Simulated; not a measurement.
# Geometry relaxation, with input and output: MgO (part 1 of 4)

- system: MgO (slab, 42 atoms in the cell)
- method: DFT PBE, scalar-relativistic, plane waves, PAW, no spin polarisation

The structure derives from an entry of the Crystallography Open Database. The input holds or restrains some coordinates. It belongs to a series of runs on one base structure; here: stripe over 1.5 of 3 cells, two steps.

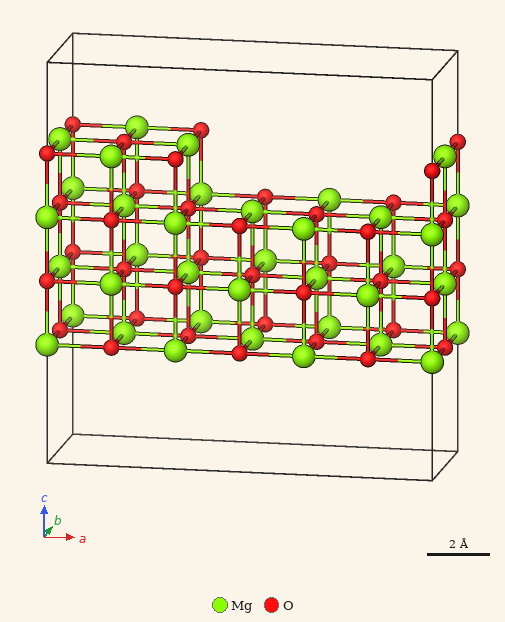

Fig. 1: The input geometry (ball-and-stick view of the cell of the calculation, with the vacuum cut short, seen slightly off an axis). An atom can appear more than once, as a periodic image.

Results in brief

```csv
quantity,value
outcome,converged under the restraints of the input
electrons treated,336
free energy,−52369.0335 eV
Fermi energy,1.756 eV
gap on the k-point mesh,3.08 eV
final volume,997.73 Å³
"largest force (length of the vector) at the end, held atoms and coordinates included",0.581 eV/Å
hardware,"4 threads of Intel Xeon (Granite Rapids), 16 GiB of memory available, shared host"
wall time,3.4 min (CPU time 13 min)
peak memory,4.1 GiB
```

Notes

Warnings of the run: the exchange-correlation potential is rough where the density is thin.

The input
```yaml
crystal:
  lattice:
    - [12.7611135581, 0.0, 0.0]
    - [0.0, 4.2537045194, 0.0]
    - [0.0, 0.0, 18.380556779]
  atoms:
    - { symbol: Mg, position: [0.0, 0.0, 0.081607974] }
    - { symbol: O, position: [0.1666666667, 0.0, 0.081607974] }
    - { symbol: Mg, position: [0.0, 0.5, 0.1973200433] }
    - { symbol: O, position: [0.1666666667, 0.5, 0.1973200433] }
    - { symbol: Mg, position: [0.1666666667, 0.0, 0.1973200433] }
    - { symbol: O, position: [0.0, 0.0, 0.1973200433] }
    - { symbol: Mg, position: [0.1666666667, 0.5, 0.081607974] }
    - { symbol: O, position: [0.0, 0.5, 0.081607974] }
    - { symbol: Mg, position: [0.3333333333, 0.0, 0.081607974] }
    - { symbol: O, position: [0.5, 0.0, 0.081607974] }
    - { symbol: Mg, position: [0.3333333333, 0.5, 0.1973200433] }
    - { symbol: O, position: [0.5, 0.5, 0.1973200433] }
    - { symbol: Mg, position: [0.5, 0.0, 0.1973200433] }
    - { symbol: O, position: [0.3333333333, 0.0, 0.1973200433] }
    - { symbol: Mg, position: [0.5, 0.5, 0.081607974] }
    - { symbol: O, position: [0.3333333333, 0.5, 0.081607974] }
    - { symbol: Mg, position: [0.6666666667, 0.0, 0.081607974] }
    - { symbol: O, position: [0.8333333333, 0.0, 0.081607974] }
    - { symbol: Mg, position: [0.6666666667, 0.5, 0.1973200433] }
    - { symbol: O, position: [0.8333333333, 0.5, 0.1973200433] }
    - { symbol: Mg, position: [0.8333333333, 0.0, 0.1973200433] }
    - { symbol: O, position: [0.6666666667, 0.0, 0.1973200433] }
    - { symbol: Mg, position: [0.8333333333, 0.5, 0.081607974] }
    - { symbol: O, position: [0.6666666667, 0.5, 0.081607974] }
    - { symbol: Mg, position: [0.0, 0.0, 0.3130321126] }
    - { symbol: O, position: [0.1666666667, 0.0, 0.3130321126] }
    - { symbol: Mg, position: [0.1666666667, 0.5, 0.3130321126] }
    - { symbol: O, position: [0.0, 0.5, 0.3130321126] }
    - { symbol: Mg, position: [0.3333333333, 0.0, 0.3130321126] }
    - { symbol: O, position: [0.5, 0.0, 0.3130321126] }
    - { symbol: Mg, position: [0.5, 0.5, 0.3130321126] }
    - { symbol: O, position: [0.3333333333, 0.5, 0.3130321126] }
    - { symbol: Mg, position: [0.6666666667, 0.0, 0.3130321126] }
    - { symbol: O, position: [0.8333333333, 0.0, 0.3130321126] }
    - { symbol: Mg, position: [0.8333333333, 0.5, 0.3130321126] }
    - { symbol: O, position: [0.6666666667, 0.5, 0.3130321126] }
    - { symbol: Mg, position: [0.0, 0.5, 0.4287441819] }
    - { symbol: O, position: [0.1666666667, 0.5, 0.4287441819] }
    - { symbol: Mg, position: [0.1666666667, 0.0, 0.4287441819] }
    - { symbol: O, position: [0.0, 0.0, 0.4287441819] }
    - { symbol: Mg, position: [0.3333333333, 0.5, 0.4287441819] }
    - { symbol: O, position: [0.3333333333, 0.0, 0.4287441819] }
basis:
  ecutwfc: 420
kpoints:
  mp_grid: { grid: [2, 6, 1] }
hamiltonian:
  xc: pbe
scf:
  occupations: { method: gaussian, width: 0.05 }
output:
  forces: true
  eigenvalues: true
  write_density: true
  write_potential: true
  elf: true
  volumetric_format: npy
relax:
  adjacent_minimum: "off"
  f_tol: 0.02
  max_steps: 45
  constraints: [{ sites: [0, 1, 6, 7, 8, 9, 14, 15, 16, 17, 22, 23] }]
efield:
  axis: 3
  dipole_correction: true
  ramp_width: 0.04
```

Launch command:
```bash
dft run input.yaml --threads 4 --pin off --max-ram 11264MiB --backend cpu --events-out ev --progress --plain --runs-dir out
```

Log
```
Engine: dft, x86_64-unknown-linux-gnu
Pseudopotentials: kind: paw
Pseudopotential: Mg, paw, valence charge 10, recommended cutoff 420 eV (normal), Mg.paw
Pseudopotential: O, paw, valence charge 6, recommended cutoff 420 eV (normal), O.paw
Functional definition: PBE
  parameter kappa = 0.804
  parameter beta = 0.06672455060314922
  exchange = pbe_x(kappa = kappa, mu = beta*pi^2/3)
  correlation = pbe_c(beta = beta)
Crystal: 42 atoms, lattice volume = 997.734 Å³
Basis set: ecut = 420 eV, 19505 PW (Γ), exchange–correlation on 180×60×250 points (8 copies of the dense FFT grid, shifted against one another)
Bands: 210, of which v1, the nominal top of the filled ones, is band 168 counted from 1 (167 counted from 0)
Symmetry: 4 space group operations
Space group: Pmm2 (ITA 25), of the structure as read, at distance tolerance 1.0e-4 Å
k-points: 8 of 12
Non-local potential: Mg, projectors of the file, l = 0: 3, l = 1: 2, l = 2: 1
Non-local potential: O, projectors of the file, l = 0: 2, l = 1: 2, l = 2: 1
PAW form: soft (Blöchl's): semilocal exchange-correlation on the pseudo side does not see the compensation charge
PAW one-centre angular grid: Mg, 110 points (default); XC on 64 Gauss nodes
PAW one-centre angular grid: O, 110 points (default); XC on 64 Gauss nodes
Initial density: superposition of atomic densities (neutral atoms: chi_scale 0, normalization atom), corrected by the library's trained network
Initial wavefunctions: pseudopotential atomic-orbital guess
Functional: x = pbe(κ = 0.804, μ = 0.2195149727645171), c = pbe(β = 0.06672455060314922)
SCF iter   1: F=—  HF=-52368.254602 eV  |F-HF|=—  |Δ(HF+E_count)|=         —  Δρ=1.35e-3  dr2=4.64e-2  ethr=1.77e-3  p=-0.144 e·Å  D=-2.61e-2 V/Å  ΔV_dip=0.48 eV  dr2_dipole=4.60e-3  V_vac-E_F(+/−)=3.81/3.33 eV  ⟨swp⟩=7.6  Hψ=6914  notcnv=0  defer=125
efield: sawtooth ramp at fractional position 0.7352 (placed from the atoms, in the widest stretch of the axis that holds none; the zero of the levels goes with the place), width 0.0400; the density the first Hamiltonian is built on has a dipole p = -0.144 e·Å; the dipole correction subtracts the counter field D = -2.61e-2 V/Å, which shifts the + side's vacuum level by +0.48 eV against the − side's; the planar-averaged density in the ramp window peaks in size at 7.2e-5 e/Å³
preconditioner: auto → Resta (q_TF=auto, 2.276 Å⁻¹)  ε∞=2.4  [insulator: Δε(μ)=2.649 eV  Ē_g=12.791 eV  σ=0.050 eV  W_gap=1.00  n_scr=214 (ndim 8)  ℏωp=15.2 eV  f_vac=0.539  D(μ)=0.00/eV (n_scr^D=0)  ε∞_Penn≈2.4  vacuum switching on, ρ_ref=1.2e-2 e/Å³]
SCF iter   2: F=—  HF=-52368.248051 eV  |F-HF|=—  |Δ(HF+E_count)|=   6.55e-3  Δρ=8.04e-4  dr2=6.29e-3  ethr=1.38e-5  p=-0.078 e·Å  D=-1.42e-2 V/Å  ΔV_dip=0.26 eV  dr2_dipole=1.57e-4  V_vac-E_F(+/−)=3.62/3.36 eV  ⟨swp⟩=2.9  Hψ=2792  notcnv=0  defer=295
SCF iter   3: F=—  HF=-52368.243169 eV  |F-HF|=—  |Δ(HF+E_count)|=   4.88e-3  Δρ=4.27e-4  dr2=1.79e-3  ethr=1.87e-6  p=-0.059 e·Å  D=-1.06e-2 V/Å  ΔV_dip=0.20 eV  dr2_dipole=1.81e-6  V_vac-E_F(+/−)=3.53/3.33 eV  ⟨swp⟩=2.0  Hψ=2307  notcnv=0  defer=295
SCF iter   4: F=—  HF=-52368.243294 eV  |F-HF|=—  |Δ(HF+E_count)|=   1.25e-4  Δρ=1.73e-4  dr2=2.28e-4  ethr=5.31e-7  p=-0.056 e·Å  D=-1.02e-2 V/Å  ΔV_dip=0.19 eV  dr2_dipole=2.19e-6  V_vac-E_F(+/−)=3.50/3.31 eV  ⟨swp⟩=2.0  Hψ=2107  notcnv=0  defer=295
SCF iter   5: F=—  HF=-52368.243379 eV  |F-HF|=—  |Δ(HF+E_count)|=   8.49e-5  Δρ=6.81e-5  dr2=4.15e-5  ethr=6.79e-8  p=-0.057 e·Å  D=-1.04e-2 V/Å  ΔV_dip=0.19 eV  dr2_dipole=2.94e-8  V_vac-E_F(+/−)=3.49/3.30 eV  ⟨swp⟩=2.1  Hψ=2015  notcnv=0  defer=295
iter 6 did not close the SCF: its close was put off until two iterations running show no level that it waits for move by more than its bar (scf_convergence_deferred on its scf_iter line)
SCF iter   6: F=-52368.243378 eV  HF=-52368.243374 eV  |F-HF|=3.82e-6  |Δ(HF+E_count)|=   5.27e-6  Δρ=2.18e-5  dr2=3.73e-6  ethr=2.98e-9  p=-0.057 e·Å  D=-1.04e-2 V/Å  ΔV_dip=0.19 eV  dr2_dipole=1.10e-10  V_vac-E_F(+/−)=3.49/3.30 eV  ⟨swp⟩=32.8  Hψ=20069  notcnv=0
iter 7 did not close the SCF: its close was put off until two iterations running show no level that it waits for move by more than its bar (scf_convergence_deferred on its scf_iter line)
SCF iter   7: F=-52368.243379 eV  HF=-52368.243378 eV  |F-HF|=1.26e-6  |Δ(HF+E_count)|=   4.09e-6  Δρ=7.77e-6  dr2=5.65e-7  ethr=1.11e-9  p=-0.058 e·Å  D=-1.04e-2 V/Å  ΔV_dip=0.19 eV  dr2_dipole=9.88e-10  V_vac-E_F(+/−)=3.49/3.30 eV  ⟨swp⟩=15.8  Hψ=13810  notcnv=0
iter 8 did not close the SCF: its close was put off until two iterations running show no level that it waits for move by more than its bar (scf_convergence_deferred on its scf_iter line)
SCF iter   8: F=-52368.243379 eV  HF=-52368.243379 eV  |F-HF|=3.53e-8  |Δ(HF+E_count)|=   1.42e-6  Δρ=3.00e-6  dr2=7.72e-8  ethr=1.68e-10  p=-0.058 e·Å  D=-1.04e-2 V/Å  ΔV_dip=0.19 eV  dr2_dipole=4.46e-10  V_vac-E_F(+/−)=3.49/3.30 eV  ⟨swp⟩=15.2  Hψ=12875  notcnv=0
iter 9 did not close the SCF: its close was put off until two iterations running show no level that it waits for move by more than its bar (scf_convergence_deferred on its scf_iter line)
SCF iter   9: F=-52368.243379 eV  HF=-52368.243379 eV  |F-HF|=3.83e-9  |Δ(HF+E_count)|=   6.71e-8  Δρ=8.43e-7  dr2=6.67e-9  ethr=2.30e-11  p=-0.058 e·Å  D=-1.04e-2 V/Å  ΔV_dip=0.19 eV  dr2_dipole=4.12e-11  V_vac-E_F(+/−)=3.49/3.30 eV  ⟨swp⟩=10.9  Hψ=11422  notcnv=0
SCF iter  10: F=-52368.243379 eV  HF=-52368.243379 eV  |F-HF|=4.95e-10  |Δ(HF+E_count)|=   5.30e-9  Δρ=4.72e-7  dr2=1.94e-9  ethr=1.98e-12  p=-0.058 e·Å  D=-1.04e-2 V/Å  ΔV_dip=0.19 eV  dr2_dipole=2.78e-12  V_vac-E_F(+/−)=3.49/3.30 eV  ⟨swp⟩=8.0  Hψ=10140  notcnv=0
SCF 1 converged in 10 iterations: F = -52368.243379 eV  dr2 = 1.94e-9
  greatest PAW one-centre occupation: 1.000 electrons in one spin orbital (limit 2), on the Mg atom at site 20 (counted from 0), in its partial waves of l = 0
relax step   1: F+E_penalty+E_count = -52368.24337949 eV  Δ(F+E_penalty+E_count) = +0.000e0 eV  max|allowed force component| = 1.510e0 eV/Å  Δτ_max = 0.0000 Å  (10 SCF iters, dr2 threshold 1.00e-5 eV, accepted)
Initial density: handed on by an earlier stage of this run
Initial wavefunctions: those handed on with the density
iter 1 solved again at ethr=4.35e-5 eV; its pass at ethr=3.10e-3 eV (dr2=1.46e-1 eV) is discarded
SCF iter   1: F=—  HF=-52368.815486 eV  |F-HF|=—  |Δ(HF+E_count)|=         —  Δρ=3.20e-3  dr2=1.49e-1  ethr=4.35e-5  p=-0.058 e·Å  D=-1.04e-2 V/Å  ΔV_dip=0.19 eV  dr2_dipole=5.88e-3  V_vac-E_F(+/−)=3.49/3.30 eV  ⟨swp⟩=2.0  Hψ=5331  notcnv=0  defer=291
efield: sawtooth ramp at fractional position 0.7352 (handed on by an earlier solve), width 0.0400; the density the first Hamiltonian is built on has a dipole p = -0.058 e·Å; the dipole correction subtracts the counter field D = -1.04e-2 V/Å, which shifts the + side's vacuum level by +0.19 eV against the − side's; the planar-averaged density in the ramp window peaks in size at 6.4e-6 e/Å³
preconditioner: auto → Resta (q_TF=auto, 2.276 Å⁻¹)  ε∞=2.4  [insulator: Δε(μ)=2.936 eV  Ē_g=12.813 eV  σ=0.050 eV  W_gap=1.00  n_scr=214 (ndim 8)  ℏωp=15.2 eV  f_vac=0.541  D(μ)=0.00/eV (n_scr^D=0)  ε∞_Penn≈2.4  vacuum switching on, ρ_ref=1.2e-2 e/Å³]
SCF iter   2: F=—  HF=-52368.777167 eV  |F-HF|=—  |Δ(HF+E_count)|=   3.83e-2  Δρ=1.56e-3  dr2=2.92e-2  ethr=4.35e-5  p=-0.122 e·Å  D=-2.22e-2 V/Å  ΔV_dip=0.41 eV  dr2_dipole=2.35e-4  V_vac-E_F(+/−)=3.60/3.20 eV  ⟨swp⟩=2.0  Hψ=1958  notcnv=0  defer=291
SCF iter   3: F=—  HF=-52368.768805 eV  |F-HF|=—  |Δ(HF+E_count)|=   8.36e-3  Δρ=1.15e-3  dr2=1.13e-2  ethr=8.68e-6  p=-0.137 e·Å  D=-2.48e-2 V/Å  ΔV_dip=0.46 eV  dr2_dipole=1.35e-5  V_vac-E_F(+/−)=3.67/3.22 eV  ⟨swp⟩=2.0  Hψ=2369  notcnv=0  defer=292
SCF iter   4: F=—  HF=-52368.766942 eV  |F-HF|=—  |Δ(HF+E_count)|=   1.86e-3  Δρ=2.64e-4  dr2=6.61e-4  ethr=3.38e-6  p=-0.139 e·Å  D=-2.52e-2 V/Å  ΔV_dip=0.46 eV  dr2_dipole=4.72e-7  V_vac-E_F(+/−)=3.66/3.20 eV  ⟨swp⟩=2.0  Hψ=2065  notcnv=0  defer=292
SCF iter   5: F=—  HF=-52368.767195 eV  |F-HF|=—  |Δ(HF+E_count)|=   2.53e-4  Δρ=1.37e-4  dr2=1.59e-4  ethr=1.97e-7  p=-0.138 e·Å  D=-2.50e-2 V/Å  ΔV_dip=0.46 eV  dr2_dipole=2.10e-7  V_vac-E_F(+/−)=3.66/3.20 eV  ⟨swp⟩=2.6  Hψ=2388  notcnv=0  defer=292
SCF iter   6: F=-52368.767190 eV  HF=-52368.767188 eV  |F-HF|=2.61e-6  |Δ(HF+E_count)|=   7.15e-6  Δρ=3.75e-5  dr2=1.42e-5  ethr=2.98e-8  p=-0.137 e·Å  D=-2.49e-2 V/Å  ΔV_dip=0.46 eV  dr2_dipole=3.93e-7  V_vac-E_F(+/−)=3.66/3.20 eV  ⟨swp⟩=25.4  Hψ=17611  notcnv=0
SCF 2 converged in 6 iterations: F = -52368.767190 eV  dr2 = 1.42e-5
[... from here on the iterations of each SCF are left out, up to the last one ...]
relax step   2: F+E_penalty+E_count = -52368.76719048 eV  Δ(F+E_penalty+E_count) = -5.238e-1 eV  max|allowed force component| = 6.677e-1 eV/Å  Δτ_max = 0.0934 Å  (6 SCF iters, dr2 threshold 1.00e-4 eV, accepted)
efield: sawtooth ramp at fractional position 0.7352 (handed on by an earlier solve), width 0.0400; the density the first Hamiltonian is built on has a dipole p = -0.137 e·Å; the dipole correction subtracts the counter field D = -2.49e-2 V/Å, which shifts the + side's vacuum level by +0.46 eV against the − side's; the planar-averaged density in the ramp window peaks in size at 7.7e-6 e/Å³
preconditioner: auto → Resta (q_TF=auto, 2.276 Å⁻¹)  ε∞=2.4  [insulator: Δε(μ)=3.122 eV  Ē_g=12.883 eV  σ=0.050 eV  W_gap=1.00  n_scr=214 (ndim 8)  ℏωp=15.2 eV  f_vac=0.540  D(μ)=0.00/eV (n_scr^D=0)  ε∞_Penn≈2.4  vacuum switching on, ρ_ref=1.2e-2 e/Å³]
SCF 3 converged in 6 iterations: F = -52369.000454 eV  dr2 = 1.73e-5
relax step   3: F+E_penalty+E_count = -52369.00045401 eV  Δ(F+E_penalty+E_count) = -2.333e-1 eV  max|allowed force component| = 2.848e-1 eV/Å  Δτ_max = 0.2000 Å  (6 SCF iters, dr2 threshold 2.79e-5 eV, accepted)
efield: sawtooth ramp at fractional position 0.7352 (handed on by an earlier solve), width 0.0400; the density the first Hamiltonian is built on has a dipole p = -0.108 e·Å; the dipole correction subtracts the counter field D = -1.95e-2 V/Å, which shifts the + side's vacuum level by +0.36 eV against the − side's; the planar-averaged density in the ramp window peaks in size at 6.9e-6 e/Å³
preconditioner: auto → Resta (q_TF=auto, 2.276 Å⁻¹)  ε∞=2.4  [insulator: Δε(μ)=3.148 eV  Ē_g=12.917 eV  σ=0.050 eV  W_gap=1.00  n_scr=214 (ndim 8)  ℏωp=15.2 eV  f_vac=0.543  D(μ)=0.00/eV (n_scr^D=0)  ε∞_Penn≈2.4  vacuum switching on, ρ_ref=1.2e-2 e/Å³]
SCF 4 converged in 6 iterations: F = -52369.019310 eV  dr2 = 6.02e-6
relax step   4: F+E_penalty+E_count = -52369.01930984 eV  Δ(F+E_penalty+E_count) = -1.886e-2 eV  max|allowed force component| = 2.658e-1 eV/Å  Δτ_max = 0.0769 Å  (6 SCF iters, dr2 threshold 1.48e-5 eV, accepted)
efield: sawtooth ramp at fractional position 0.7352 (handed on by an earlier solve), width 0.0400; the density the first Hamiltonian is built on has a dipole p = -0.221 e·Å; the dipole correction subtracts the counter field D = -4.02e-2 V/Å, which shifts the + side's vacuum level by +0.74 eV against the − side's; the planar-averaged density in the ramp window peaks in size at 7.1e-6 e/Å³
preconditioner: auto → Resta (q_TF=auto, 2.276 Å⁻¹)  ε∞=2.4  [insulator: Δε(μ)=2.971 eV  Ē_g=12.914 eV  σ=0.050 eV  W_gap=1.00  n_scr=214 (ndim 8)  ℏωp=15.2 eV  f_vac=0.541  D(μ)=0.00/eV (n_scr^D=0)  ε∞_Penn≈2.4  vacuum switching on, ρ_ref=1.2e-2 e/Å³]
SCF 5 converged in 5 iterations: F = -52369.033526 eV  dr2 = 7.54e-6
relax step   5: F+E_penalty+E_count = -52369.03352571 eV  Δ(F+E_penalty+E_count) = -1.422e-2 eV  max|allowed force component| = 1.149e-2 eV/Å  Δτ_max = 0.0228 Å  (5 SCF iters, dr2 threshold 1.29e-5 eV, accepted)
iter 1 solved again at ethr=2.62e-9 eV; its pass at ethr=3.10e-3 eV (dr2=8.79e-6 eV) is discarded
```
